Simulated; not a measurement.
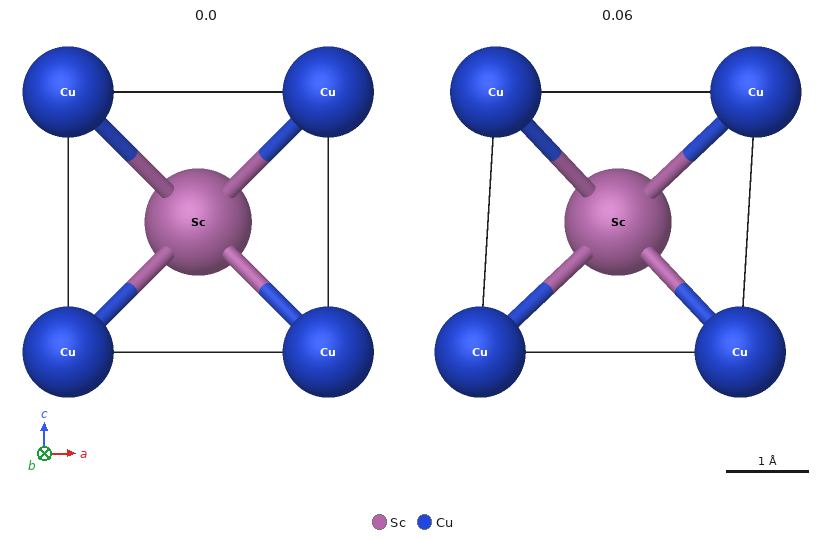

Crystalline ScCu (set up in Pm-3m), under shear of c along a (cell held, atoms fixed by symmetry), with energies (extrapolated to zero smearing) counted from the relaxed crystal, which is the row at zero. The picture shows the first and the last member. A ball-and-stick model of the cell of the calculation, seen along the b axis.

Computed with an electronic-structure code: DFT PBEsol, scalar-relativistic, plane waves, PAW. (plane-wave cutoff 420 eV; k-point mesh 16 × 16 × 16; occupations gaussian; smearing width 0.1 eV; no spin polarisation)

| strain | energy (meV/atom) | a (Å) | c (Å) |
| --- | --- | --- | --- |
| 0.0 | 0.00 | 3.209 | 3.209 |
| 0.01 | 0.29 | 3.209 | 3.210 |
| 0.02 | 1.17 | 3.209 | 3.210 |
| 0.03 | ? | ? | ? |
| 0.04 | 4.61 | 3.209 | 3.212 |
| 0.06 | 10.29 | 3.209 | 3.215 |

One row is withheld. What does the calculation give there?

Answer. A parabola through three neighbouring rows (0.01, 0.02, 0.04) gives, with Lagrange weights, (−0.3333)(0.29) + (1.0000)(1.17) + (0.3333)(4.61) = 2.61 meV/atom. The calculation gives 2.61 meV/atom (a = 3.209 Å, c = 3.211 Å). The estimate is right to the digits shown. From the first member to the last: Cu–Sc 2.779 → 2.836 Å, Cu–Sc 2.779 → 2.725 Å, Sc–Sc 3.209 → 3.215 Å.

The whole series:

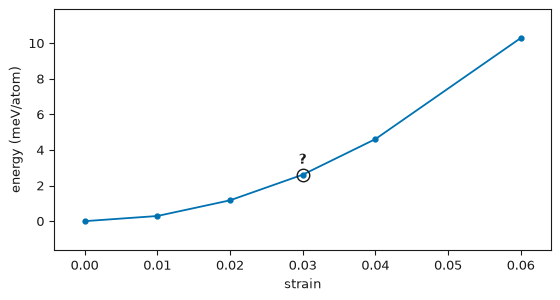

Whether another phase lies lower wasn't checked.

Cost: 6 of the runs behind this (PBEsol single point; inputs of 2 atoms) took 5.2 to 45 s of wall time each (median 38 s), on one thread of Arm Neoverse V1. Launch command: `dft run input.yaml --threads 1 --pin off --max-ram 2560MiB --backend cpu --events-out ev --progress --plain --runs-dir out`. The hosts were shared, so the times are rough. The program was a development build.
